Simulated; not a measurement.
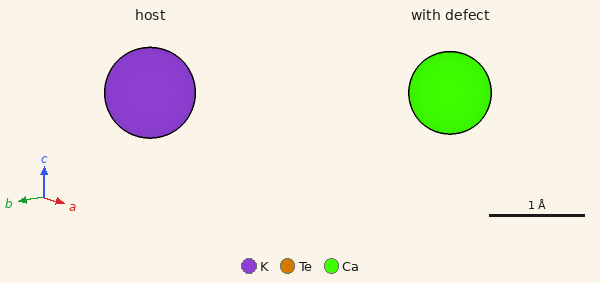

Left: perfect K2Te. Right: the same region with one point defect, after relaxing the atoms in a supercell of 24 sites. Style: ball-and-stick. Shown: the atoms within 3.3 Å of one point, from a free direction.

All numbers below come from DFT, PBE, plane-wave PAW, default files, scalar-relativistic. Set-up: plane-wave cutoff 420 eV; k-point mesh 2 × 2 × 2; occupations fermi dirac; smearing width 0.01 eV; no spin polarisation. A uniform background neutralises the charged cell. The axes drawn are those of the host's conventional cell.

Q: Which defect is it?

A: A potassium atom is replaced by calcium.

The charge state of the cell is +1.

Q: How does the lattice respond?

A: In the host the K atom has 4 Te at 3.53 Å; the Ca atom ends with 4 Te at 3.24 Å. Of the host's atoms, a tellurium atom moves furthest from its site, by 0.29 Å. Relaxing the atoms from the host's sites lowers the energy by 0.56 eV.

Limits of the set-up: the cell is charged, on a uniform background, and energies carry no finite-size correction.

The run behind this (24 atoms in its input) took 1.8 min of wall time on one thread of Arm Neoverse V2. Command: `dft run input.yaml --threads 1 --pin off --max-ram 3072MiB --backend cpu --events-out ev --progress --plain --runs-dir out`. The machine was shared with other jobs. The program was a development build.
